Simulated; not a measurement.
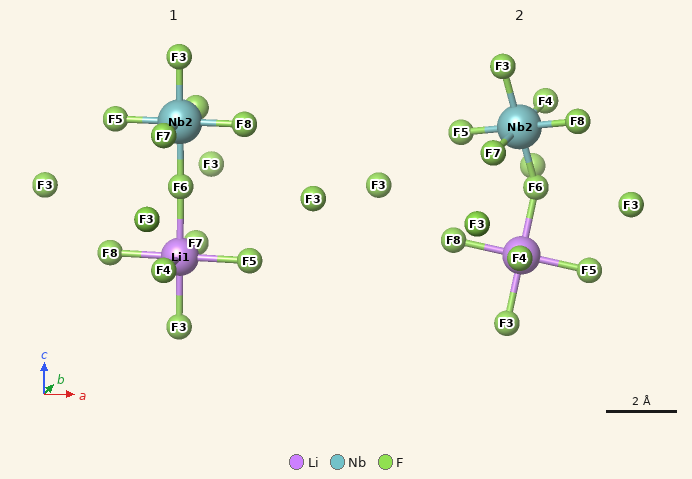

Two geometries of solid LiNbF$_{6}$ (built on the database structure type), drawn at one scale. One is the start of a relaxation, the other its converged end. The picture is a ball-and-stick view of the atoms within 4.2 Å of the atom that moves most (axes of the larger cell on standard axes (4 times the calculation's cell)), seen slightly off an axis.

All numbers below come from DFT, r2SCAN, plane waves, PAW. (plane-wave cutoff 500 eV; k-point mesh 6 × 6 × 6; occupations fermi dirac; smearing width 0.02 eV; no spin polarisation; cell and atoms relaxed; force threshold 0.005 eV/Å)

**Which of the two is the end point?**

Structure 2 is the relaxed one. The energy falls by 9.6 meV per atom in 15 accepted moves (18 points after the start). Largest force component: 0.21 eV/Å at the start, 0.00081 eV/Å at the end. Pressure: −2.68 GPa at the start and 0.00 GPa at the end. The line search rejected the trial step at point 14 of the run, counted from 0. The SCF was repeated twice at an unchanged geometry on a basis and grid sized afresh for the cell, which shifted the energy by 2.5 meV per atom at most. The largest moves relative to the cell, 0.50 Å, are those of F3, F4, F5, F6, F7 and F8. F6 goes along [1 1 0]. Nb and Li stay in place. The drawn cell changes as follows: a = b = c 7.959 → 7.532 Å (−5.4 %), α 89.9° → 87.5°, β 90.1° → 92.5°, γ 90.1° → 92.5°; the volume changes by −15.5 %. Some distances before and after: Li1–F3 2.064 → 2.007 Å, Nb2–F3 1.916 → 1.904 Å. Bond angles that change, for instance: Li1–F3–Nb2 178.5° → 148.7°. The space group stays R-3 (No. 148). Cost: 110 s on 4 threads of Arm Neoverse V1, on a shared host, peak memory 0.94 GiB.
